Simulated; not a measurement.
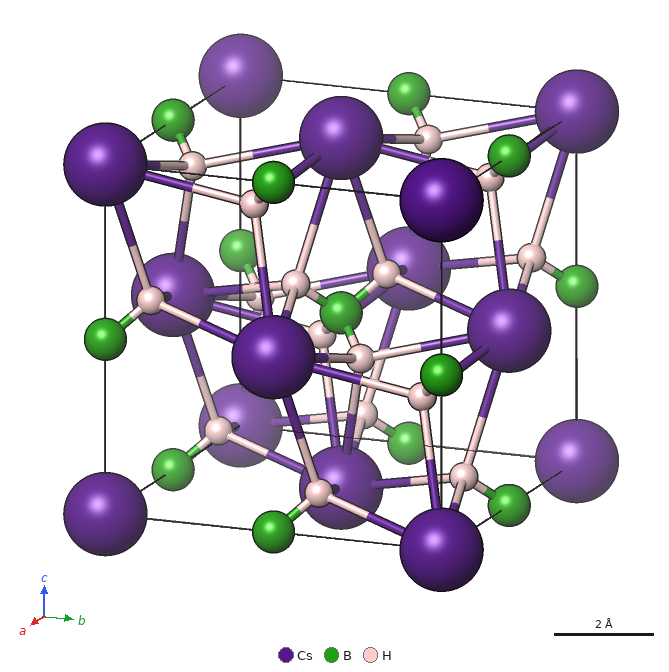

Figure: ball-and-stick view slightly off an axis. The frame is the conventional unit cell; atoms at its boundary are shown with their periodic copies.

CsBH$_{4}$, space group F-43m (No. 216), a = 7.335 Å, b = 7.335 Å, c = 7.335 Å, α = 90.00°, β = 90.00°, γ = 90.00°. The structure comes from a structure listed in the Materials Project. Earlier steps of the study, as a rule a relaxation of our own, may have changed the cell and positions, so they can lie some per cent off the listed ones. A calculation with the program used it as input.

This one geometry was computed with an electronic-structure code (DFT, plane waves, PAW) at six levels of theory: PBE with spin-orbit coupling, dielectric-dependent PBE0 (fraction 1/eps_inf of PBE), r2SCANh, PBE, r2SCAN and HSE06. It was relaxed beforehand with r2SCAN.

How does the band gap change with the level of theory?

Answer. PBE with spin-orbit coupling: a gap of 5.66 eV, indirect, though the smallest direct gap is only 8 meV larger; PBE: a gap of 5.70 eV, indirect, though the smallest direct gap is only 2 meV larger; r2SCAN: a gap of 6.10 eV, indirect, though the smallest direct gap is only 2 meV larger; r2SCANh: a gap of 6.80 eV, indirect, though the smallest direct gap is only 3 meV larger; HSE06: a gap of 6.91 eV, indirect, though the smallest direct gap is only 5 meV larger; dielectric-dependent PBE0 (fraction 1/eps_inf of PBE): a gap of 9.11 eV, indirect, though the smallest direct gap is only 7 meV larger.

Collect the results in a table.

Answer.
| level | cutoff (eV) | k-mesh of the run's cell | gap (eV) | pressure (GPa) |
| --- | --- | --- | --- | --- |
| PBE with spin-orbit coupling | 420 | 6×6×6 | 5.66 | 0.7 |
| dielectric-dependent PBE0 (fraction 1/eps_inf of PBE) | 420 | 4×4×4 | 9.11 | -0.1 |
| r2SCANh | 500 | 4×4×4 | 6.80 | -0.1 |
| PBE | 420 | 6×6×6 | 5.70 | 0.7 |
| r2SCAN | 500 | 6×6×6 | 6.10 | 0.0 |
| HSE06 | 420 | 4×4×4 | 6.91 | 0.2 |

Gaps are taken on the k-mesh, the band path or extra points of each run.

Run times: 6 timed runs behind this (inputs of 6 atoms) needed 2.2 to 39 s of wall time each (median 18 s), on 4 threads of Arm Neoverse V1. For example: PBE band structure, 2.2 s; r2SCAN single point, 2.9 s; HSE06 single point, 30 s; r2SCANh single point, 39 s. Launch command: `dft run input.yaml --threads 4 --pin off --max-ram 5529MiB --backend cpu --events-out ev --progress --plain --runs-dir out`. This isn't a like-for-like benchmark. The hosts were shared, and the program was a development build.
